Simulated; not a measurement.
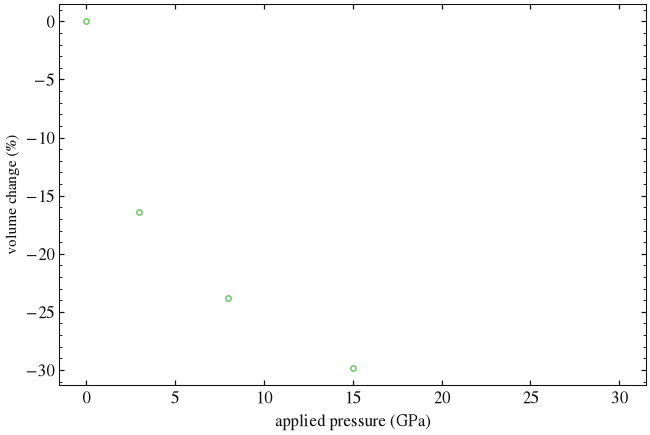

Plotted: volume change against applied pressure for HfSeS, space group P3m1 (No. 156).

Cell as given: a = 3.711 Å, b = 3.711 Å, c = 6.879 Å, α = 90.00°, β = 90.00°, γ = 120.00°; 3 atoms.

Calculation: volume, enthalpy and cell of a crystal along a series of hydrostatic pressures at zero temperature, keeping its symmetry; changes are against the given cell; the k mesh follows the cell and the gap; plane waves with PAW datasets, Γ-centred k mesh. Level: PBE, no spin polarisation.

wave cutoff 420 eV; occupations Gaussian; k mesh at zero pressure 9×9×4; smearing width at zero pressure 0.02 eV.

The point at applied pressure 30 GPa is left out of the plot. What does the calculation give there?

```csv
applied pressure (GPa),volume change (%)
30,-37.92
```

Limits of the calculation: a crossing between the sampled k points may be missed; coarse k mesh; narrow smearing for a metal; odd k mesh can miss points on the zone edge; weakly bound, no dispersion correction.

Cost: 5 timed runs behind this (inputs of 3 atoms) took 12 s to 2 min of wall time each (median 77 s), on one thread (processor not recorded). For example: PBE cell relaxation, 12 s. The program was a development build.
